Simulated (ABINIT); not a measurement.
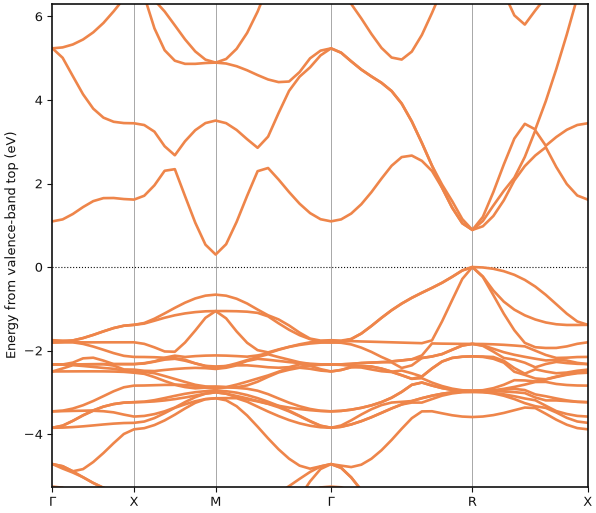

Band structure. Energies are counted from the top of the valence band.

Calculation on Cu3N, space group Pm-3m, 4 atoms in the cell; cubic a = 3.807 Å.

Computed with ABINIT 10.8.3 (patched build): rPW86PBE, JTH PAW PBE v2.0, no spin polarisation, no spin-orbit coupling, 7×7×7 k mesh, 707 eV cutoff, Fermi-Dirac smearing of 0.05 eV.

What does the band structure say about the gap?

Answer. The bands leave a gap. The gap along this path is 0.30 eV and indirect, from the valence-band top at R to the conduction-band bottom at M; the smallest direct gap is 0.89 eV, at R.

How much do the top valence band and the lowest conduction band disperse along the path?

Answer. The top valence band spans 1.8 eV and the lowest conduction band 2.6 eV.

The PAW data sets were made with another functional. LDA, GGA and most meta-GGA functionals understate gaps. The cell is at 8 GPa in this functional.

Run time: the rPW86PBE band structure behind this (4 atoms in its input) took 3.7 min of wall time on one thread of Arm Neoverse V1. Launch command: `abinit run.abi > log 2>&1`. The host was shared, so the time is rough.
